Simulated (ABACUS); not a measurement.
**Electronic-structure run, with input and output: Ge (part 1 of 2)**

- system: Ge (2 atoms in the cell)
- method: Kohn-Sham DFT of a periodic cell, TM, SG15 ONCV 1.2 PBE, no spin polarisation (ABACUS 3.10.1)

The structure derives from a Materials Project entry.

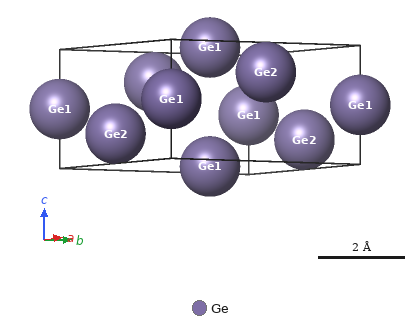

*The structure as given in the input (spheres-only view of the cell 2 times as large as that of the calculation, set on its symmetry axes, seen at an oblique angle; atoms are numbered from 1 in the order of the input).*

## Results in brief

| quantity | value |
| --- | --- |
| outcome | converged |
| space group (tolerance 0.01 Å) | I4₁/amd (141) |
| electrons treated | 28 |
| free energy | −3844.3044 eV |
| Fermi energy of the self-consistent step | 14.117 eV |
| gap on the k-point mesh | none (metallic) |
| pressure | −3.93 GPa |
| largest force (length of the vector) | under 0.001 eV/Å |
| hardware | 4 threads of Intel Xeon (Sapphire Rapids), 16 GiB of memory available, shared host |

## The input
```
INPUT_PARAMETERS
suffix              Ge
calculation         scf
basis_type          pw
pseudo_dir          ./
symmetry            1
dft_functional      MGGA_X_TM+MGGA_C_TM
ecutwfc             91
pseudo_rcut         10
nspin               1
nbands              24
ks_solver           dav
smearing_method     fd
smearing_sigma      0.00367493
scf_thr             1e-08
scf_nmax            100
mixing_type         broyden
mixing_beta         0.7
cal_force           1
cal_stress          1
mixing_tau          1
out_chg             1
out_pot             2
out_elf             1
```

## File STRU
```
ATOMIC_SPECIES
Ge 72.6300 Ge_ONCV_PBE-1.2.upf

LATTICE_CONSTANT
7.3696306677

LATTICE_VECTORS
-0.6601525502 0.6601525502 0.3583255794
0.6601525502 -0.6601525502 0.3583255794
0.6601525502 0.6601525502 -0.3583255794

ATOMIC_POSITIONS
Cartesian

Ge
0.0
2
0.0000000000 0.0000000000 0.3583255794 1 1 1
0.6601525502 0.0000000000 0.1791627897 1 1 1
```

## File KPT
```
K_POINTS
0
Gamma
7 7 7 0 0 0
```

Launched with:
```bash
OMP_NUM_THREADS=1 mpirun -np 4 abacus > log
```

## What the program printed
```
ABACUS v3.10.1

               Atomic-orbital Based Ab-initio Computation at UStc

 ------------------------------------------------------------------------------------

 READING GENERAL INFORMATION
                           global_out_dir = OUT.Ge/
                           global_in_card = INPUT
                               pseudo_dir = ./
                              orbital_dir =
                                    DSIZE = 4
                                    GSIZE = 1

 READING UNITCELL INFORMATION
                                    ntype = 1
                  lattice constant (Bohr) = 7.36963
              lattice constant (Angstrom) = 3.89984

 READING ATOM TYPE 1
                               atom label = Ge
                      L=0, number of zeta = 1
                      L=1, number of zeta = 1
                      L=2, number of zeta = 1
             number of atom for this type = 2

                        TOTAL ATOM NUMBER = 2
CARTESIAN COORDINATES ( UNIT =       7.369630667700 Bohr ).
    atom                   x                   y                   z     mag                  vx                  vy                  vz
tauc_Ge1            0.0000000000        0.0000000000        0.3583255794  0.0000        0.0000000000        0.0000000000        0.0000000000
tauc_Ge2            0.6601525502       -0.0000000000        0.1791627897  0.0000        0.0000000000        0.0000000000        0.0000000000

                          Volume (Bohr^3) = 250.014
                             Volume (A^3) = 37.0481

 Lattice vectors: (Cartesian coordinate: in unit of a_0)
            -0.660153           +0.660153           +0.358326
            +0.660153           -0.660153           +0.358326
            +0.660153           +0.660153           -0.358326
 Reciprocal vectors: (Cartesian coordinate: in unit of 2 pi/a_0)
                   +0           +0.757401            +1.39538
            +0.757401                  +0            +1.39538
            +0.757401           +0.757401                  +0
 The esolver type has been set to : ksdft_pw

                PAO radial cut off (Bohr) = 10

 Read in pseudopotential file is Ge_ONCV_PBE-1.2.upf
                     pseudopotential type = NC
          exchange-correlation functional = PBE
                 nonlocal core correction = 0
                        valence electrons = 14
                                     lmax = 2
                           number of zeta = 0
                     number of projectors = 6
                           L of projector = 0
                           L of projector = 0
                           L of projector = 1
                           L of projector = 1
                           L of projector = 2
                           L of projector = 2
 XC functional updated to : MGGA_X_TM+MGGA_C_TM
          exchange-correlation functional = MGGA_X_TM+MGGA_C_TM
     initial pseudo atomic orbital number = 0

 SETUP THE ELECTRONS NUMBER
            electron number of element Ge = 14
      total electron number of element Ge = 28
            AUTOSET number of electrons:  = 28
                           occupied bands = 14
                                   NBANDS = 24
                                   NLOCAL = 18

%%%%%%%%%%%%%%%%%%%%%%%%%%%%%%%%%%%%%%%%%%%%%%%%%%%%%%%%%%%%%%%%%%%%%%%%%%%%%%%%%%%%%%%%%%%%%%%%%%%%%%%%%%
 Warning: the number of valence electrons in pseudopotential > 4 for Ge: [Ar] 3d10 4s2 4p2
 Pseudopotentials with additional electrons can yield (more) accurate outcomes, but may be less efficient.
 If you're confident that your chosen pseudopotential is appropriate, you can safely ignore this warning.
%%%%%%%%%%%%%%%%%%%%%%%%%%%%%%%%%%%%%%%%%%%%%%%%%%%%%%%%%%%%%%%%%%%%%%%%%%%%%%%%%%%%%%%%%%%%%%%%%%%%%%%%%%

 SETUP THE PLANE WAVE BASIS
 energy cutoff for charge/potential (unit:Ry) = 364
            fft grid for charge/potential = [ 45, 45, 45 ]
                        fft grid division = [ 1, 1, 1 ]
        big fft grid for charge/potential = [ 45, 45, 45 ]
                                     nbxx = 24300
                                     nrxx = 24300

 SETUP PLANE WAVES FOR CHARGE/POTENTIAL
                    number of plane waves = 29337
                         number of sticks = 1053

 PARALLEL PW FOR CHARGE/POTENTIAL
     PROC   COLUMNS(POT)             PW
        1            264           7335
        2            263           7334
        3            263           7334
        4            263           7334
 --------------- sum -------------------
        4           1053          29337
                            number of |g| = 1463
                                  max |g| = 500.748
                                  min |g| = 2.52074

----------- Double Check Mixing Parameters Begin ------------
mixing_type: broyden
mixing_beta: 0.7
mixing_gg0: 1
mixing_gg0_min: 0.1
mixing_ndim: 8
----------- Double Check Mixing Parameters End ------------

 LATTICE VECTORS: (CARTESIAN COORDINATE: IN UNIT OF A0)
            -0.660153           +0.660153           +0.358326
            +0.660153           -0.660153           +0.358326
            +0.660153           +0.660153           -0.358326
                       right hand lattice = 1
                                   NORM_A = 1
                                   NORM_B = 1
                                   NORM_C = 1
                           ALPHA (DEGREE) = 97.377
                           BETA  (DEGREE) = 97.377
                           GAMMA (DEGREE) = 138.005

 The lattice vectors have been changed (STRU_SIMPLE.cif)

(for optimal symmetric configuration:)
                             BRAVAIS TYPE = 6
                     BRAVAIS LATTICE NAME = 06. Tetrogonal I (body-centered)
                                    ibrav = 6
                                    IBRAV = 6
                                  BRAVAIS = BODY CENTERED TETROGONAL CELL
                       LATTICE CONSTANT A = 1.32031
                                C/A RATIO = 0.542792
Original cell was already a primitive cell.
                        ROTATION MATRICES = 16
              PURE POINT GROUP OPERATIONS = 8
                   SPACE GROUP OPERATIONS = 16
                                       C2 = 3
                                       C3 = 0
                                       C4 = 0
                                       C6 = 0
                                       S1 = 2
                                       S3 = 0
                                       S4 = 2
                                       S6 = 0
                              POINT GROUP = D_2d
               POINT GROUP IN SPACE GROUP = D_4h

 SETUP K-POINTS
                                    nspin = 1
                   Input type of k points = Monkhorst-Pack(Gamma)
                                   nkstot = 343
                       right hand lattice = 1
(for reciprocal lattice: )
                             BRAVAIS TYPE = 6
                     BRAVAIS LATTICE NAME = 06. Tetrogonal I (body-centered)
                                    ibrav = 6
                       right hand lattice = 1
(for k-lattice: )
                             BRAVAIS TYPE = 6
                     BRAVAIS LATTICE NAME = 06. Tetrogonal I (body-centered)
                                    ibrav = 6
                       right hand lattice = 1
                        ROTATION MATRICES = 16
                               nkstot_ibz = 40
K-POINTS REDUCTION ACCORDING TO SYMMETRY
     IBZ    DIRECT_X    DIRECT_Y    DIRECT_Z  WEIGHT  ibz2bz
       1  0.00000000  0.00000000  0.00000000  0.0029       0
       2 -0.14285714  0.00000000  0.14285714  0.0233       1
       3 -0.28571429  0.00000000  0.28571429  0.0233       2
       4 -0.42857143  0.00000000  0.42857143  0.0233       3
       5 -0.14285714 -0.14285714  0.28571429  0.0233       8
       6 -0.14285714 -0.28571429  0.42857143  0.0466       9
       7  0.42857143  0.14285714  0.42857143  0.0466      10
       8 -0.14285714  0.42857143 -0.28571429  0.0466      11
       9 -0.14285714  0.28571429 -0.14285714  0.0466      12
      10 -0.14285714  0.14285714  0.00000000  0.0117      13
      11  0.28571429  0.28571429  0.42857143  0.0233      16
      12  0.42857143  0.28571429  0.28571429  0.0466      17
      13 -0.28571429  0.42857143 -0.14285714  0.0466      18
      14 -0.28571429  0.28571429  0.00000000  0.0117      19
      15  0.42857143  0.42857143  0.14285714  0.0233      24
      16 -0.42857143  0.42857143  0.00000000  0.0117      25
      17 -0.14285714 -0.14285714  0.42857143  0.0233      57
      18  0.42857143  0.14285714  0.28571429  0.0466      58
      19 -0.14285714  0.14285714  0.14285714  0.0117      62
      20  0.28571429  0.28571429  0.28571429  0.0233      65
      21  0.42857143  0.28571429  0.14285714  0.0233      66
      22 -0.28571429  0.28571429  0.14285714  0.0233      68
      23 -0.28571429  0.14285714  0.28571429  0.0233      69
      24 -0.42857143  0.42857143  0.14285714  0.0233      74
      25 -0.42857143  0.28571429  0.28571429  0.0466      75
      26 -0.42857143  0.14285714  0.42857143  0.0233      76
      27  0.42857143  0.42857143  0.28571429  0.0233      81
      28  0.42857143  0.28571429  0.42857143  0.0466      82
      29  0.42857143  0.14285714 -0.42857143  0.0233      83
      30  0.28571429  0.28571429 -0.42857143  0.0233      89
[... 10 further k points ...]

                               nkstot now = 40
[... K-POINTS DIRECT COORDINATES: 40 rows ...]

           k-point number in this process = 40
       minimum distributed K point number = 40
[... stars of the k points ...]

[... K-POINTS CARTESIAN COORDINATES: 40 rows ...]

[... K-POINTS DIRECT COORDINATES: 40 rows ...]

 SETUP PLANE WAVES FOR WAVE FUNCTIONS
     energy cutoff for wavefunc (unit:Ry) = 91
              fft grid for wave functions = [ 45, 45, 45 ]
                    number of plane waves = 5333
                         number of sticks = 339

 PARALLEL PW FOR WAVE FUNCTIONS
     PROC   COLUMNS(POT)             PW
        1             85           1333
        2             85           1334
        3             85           1334
        4             84           1332
 --------------- sum -------------------
        4            339           5333

 SETUP NONLOCAL PSEUDOPOTENTIALS IN PLANE WAVE BASIS
 Ge non-local projectors:
 projector 1 L=0
 projector 2 L=0
 projector 3 L=1
 projector 4 L=1
 projector 5 L=2
 projector 6 L=2
      TOTAL NUMBER OF NONLOCAL PROJECTORS = 36

 Init Non-Local PseudoPotential table :
 Init Non-Local-Pseudopotential done.

                                     npwx = 939

 -------------------------------------------
 SELF-CONSISTENT
 -------------------------------------------
                                 init_chg = atomic
```
